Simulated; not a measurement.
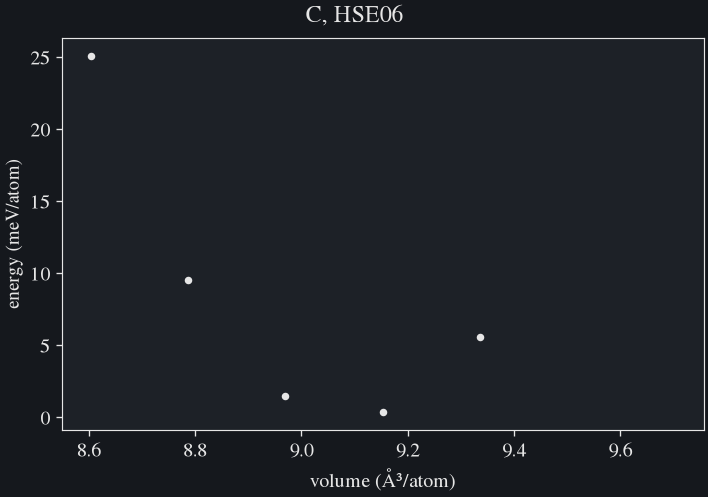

The figure shows the energy against volume for C, space group C2/m (No. 12).

Cell as given: a = 2.456 Å, b = 2.456 Å, c = 3.765 Å, α = 108.50°, β = 108.50°, γ = 60.00°; 2 atoms.

Calculation: plane-wave DFT, no spin polarisation; energies at scaled volumes of the given cell, shape and fractions fixed, counted from the fit's minimum, third-order Birch-Murnaghan fit. Level: HSE06.

| setting | value |
| --- | --- |
| k mesh | 8×8×4 |
| occupations | Fermi–Dirac |
| smearing width | 0.05 eV |
| potentials | built-in PAW |
| wave cutoff | 420 eV |
| density cutoff | 1680 eV |

The points at volume 9.5188 Å³/atom and 9.7019 Å³/atom are left out of the plot. What values does the calculation give there?

```json
{"volume (Å³/atom)": "9.5188", "energy (meV/atom)": "16.54"}
{"volume (Å³/atom)": "9.7019", "energy (meV/atom)": "32.76"}
```

Note: coarse k mesh; the atomic fractions, and in a volume scan the shape, are frozen while scaling, which makes layered, chain and framework solids too stiff.

The HSE06 equation of state behind this (2 atoms in its input) took 2.9 min on 2 threads of AMD EPYC 7R13 (Zen 3). The host was shared with other jobs. The program was a development build.
